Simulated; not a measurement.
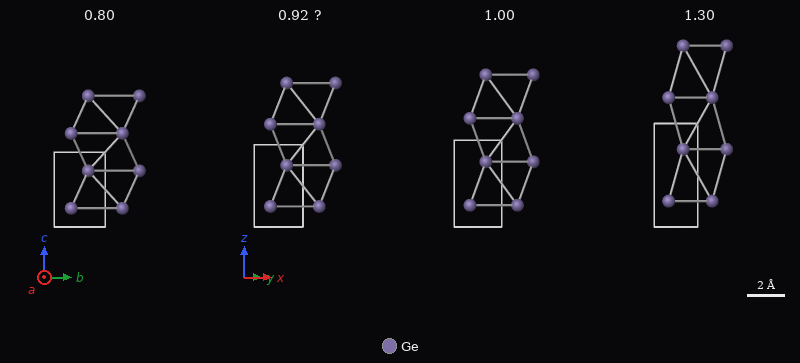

A crystal of Ge (Cmcm): the ratio of the cell's length along z to its lengths across, counted as 1 for the reference, is changed at fixed volume (a c/a path), with the atoms kept at their fractional coordinates. x, y and z are the Cartesian axes of the input. Style: ball-and-stick. Shown: the cell of the calculation, repeated 3 × 2 × 2 with one cell outlined, along the a axis.

All numbers below come from DFT PBEsol+D3(BJ), scalar-relativistic, plane waves, PAW. (plane-wave cutoff 420 eV; k-point mesh 20 × 20 × 12; occupations gaussian; smearing width 0.15 eV; no spin polarisation). Energies (free energies at the smearing named) are counted from the cell as listed in its source, which wasn't relaxed.

| axial ratio over its reference value | E − E(ref) (meV/atom) |
| --- | --- |
| 0.80 | 55.9 |
| 0.85 | 47.5 |
| 0.92 | ? |
| 0.96 | 10.6 |
| 1.00 | 0.0 |
| 1.05 | −3.1 |
| 1.10 | −0.3 |
| 1.20 | 32.8 |
| 1.30 | 106.2 |

### Fill in the missing row.

A straight line between the two neighbours gives 24.0 meV/atom. A cubic through the four nearest rows (0.80, 0.85, 0.96, 1.00) gives, with Lagrange weights, (−0.1400)(55.9) + (0.4655)(47.5) + (0.9545)(10.6) + (−0.2800)(0.0) = 24.4 meV/atom. The calculation gives 24.0 meV/atom, so the cubic is 0.4 meV/atom too high, while the straight line is right to the digits shown.

The whole profile:

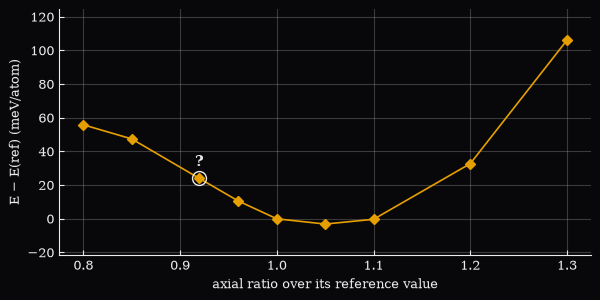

Time and hardware: 9 of the runs behind this (PBEsol+D3(BJ) single point; inputs of 2 atoms) took 20 to 29 s of wall time each (median 21 s), on one thread of Arm Neoverse V1. Launch command: `dft run input.yaml --threads 1 --pin off --max-ram 2560MiB --backend cpu --events-out ev --progress --plain --runs-dir out`. The hosts were shared with other jobs. The program was a development build.
